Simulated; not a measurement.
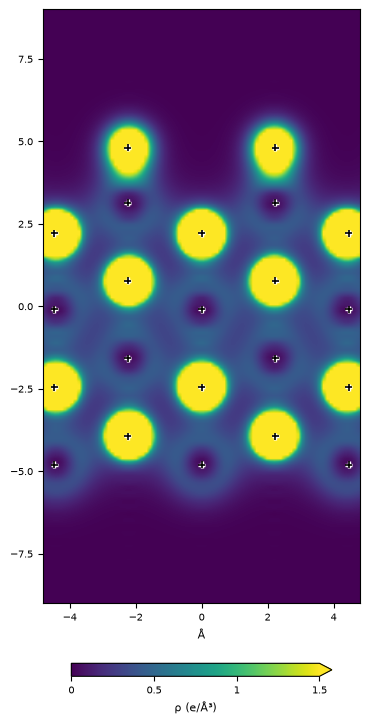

The valence charge density (pseudo) on a plane through atoms (crosses mark nuclei in the plane).

Level of theory: DFT PBE, scalar-relativistic, plane waves, PAW.

Candidates:
A. Sn₁₃S₂₃ (cell with a defect), a = 10.07 Å, b = 10.07 Å, c = 10.07 Å, α = 79.10°, β = 79.10°, γ = 79.10°. 
B. SiO₂, a = 5.03 Å, b = 5.03 Å, c = 7.38 Å, α = 90.00°, β = 90.00°, γ = 90.00°. Space group I-42d.
C. Si₄Ni₄N (slab), a = 3.06 Å, b = 3.26 Å, c = 26.94 Å, α = 90.00°, β = 90.00°, γ = 90.00°. Computed without spin polarisation.

**Which candidate gave the map?**

Candidate C: Si₄Ni₄N on the (110) plane of the calculation cell, a cut from vacuum to vacuum, which holds Si, Ni and N. Si–N (1.66 Å): ρ is about 1.3 e/Å³ halfway. Si–Ni (2.29 Å): ρ is about 0.45 e/Å³ halfway.

Cost: 3 timed runs behind this (inputs of 6 to 36 atoms) took 2.7 to 22 min of wall time each, on 1 to 4 threads of Arm Neoverse V1 or Arm Neoverse V2. The hosts were shared with other jobs. The program was a development build.
